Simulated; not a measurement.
Input of the run:

```
crystal:
  lattice:
    - [3.5779172273, 0.0, 0.0]
    - [0.0, 3.5779172273, 0.0]
    - [0.0, 0.0, 3.5779172273]
  atoms:
    - { symbol: Ni, position: [0.5, 0.0, 0.5] }
    - { symbol: Ni, position: [0.0, 0.5, 0.5] }
    - { symbol: Ni, position: [0.5, 0.5, 0.0] }
    - { symbol: Ge, position: [0.0, 0.0, 0.0] }
basis:
  ecutwfc: 420
kpoints:
  mp_grid: { grid: [12, 12, 12] }
  band_path:
    path:
      - [[0.0, 0.0, 0.0], [0.0, 0.5, 0.0], [0.5, 0.5, 0.0], [0.0, 0.0, 0.0], [0.5, 0.5, 0.5], [0.0, 0.5, 0.0]]
      - [[0.5, 0.5, 0.5], [0.5, 0.5, 0.0]]
    npoints: 14
hamiltonian:
  xc: lda
scf:
  occupations: { method: gaussian, width: 0.1 }
  n_extra_bands: 10
output:
  forces: true
  stress: true
  eigenvalues: true
  populations: true
  dos: { projected: true, de: 0.02, nscf_kmesh: { grid: [18, 18, 18] } }
  bader: true
  write_density: true
  write_potential: true
  elf: true
  volumetric_format: npy
```

Command:
```bash
dft run input.yaml --threads 1 --pin off --max-ram 2560MiB --backend cpu --events-out ev --progress --plain --runs-dir out
```

What will the density of states look like?

It is a metal. The density of states at the Fermi level isn't well fixed here: it changes fast, and within 0.3 eV it runs from 0.66 to 5.4 per eV and cell. Over the range shown, the centre of the Ni 3d weight lies 1.7 eV below the Fermi level, and about 90 % of the shell is filled. The tallest peak in the window is at −1.1 eV; by projected weight it is Ni 3d almost alone.

The run has no spin polarisation, so a magnetic state may lie lower. The cell is at −15 GPa in this functional.

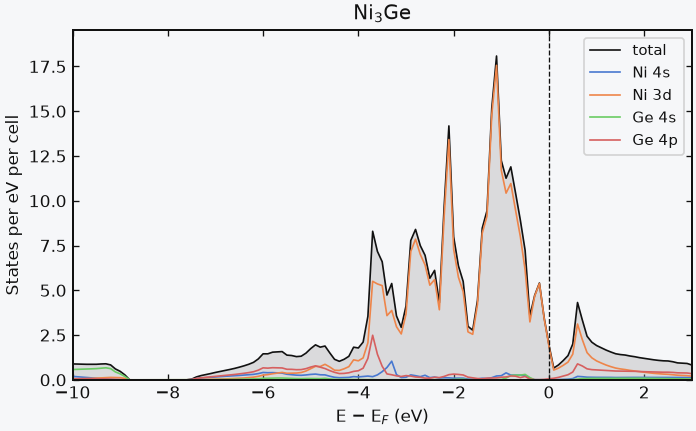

Density of states. Energies are counted from the Fermi level. The partial curves are projected on Löwdin-orthogonalised atomic shells.

The LDA single point behind this (4 atoms in its input) needed 1.8 min on one thread of Intel Xeon Platinum 8175M (Skylake/Cascade Lake), with a peak memory of 0.53 GiB. The host was shared, so the time is rough. The program was a development build.
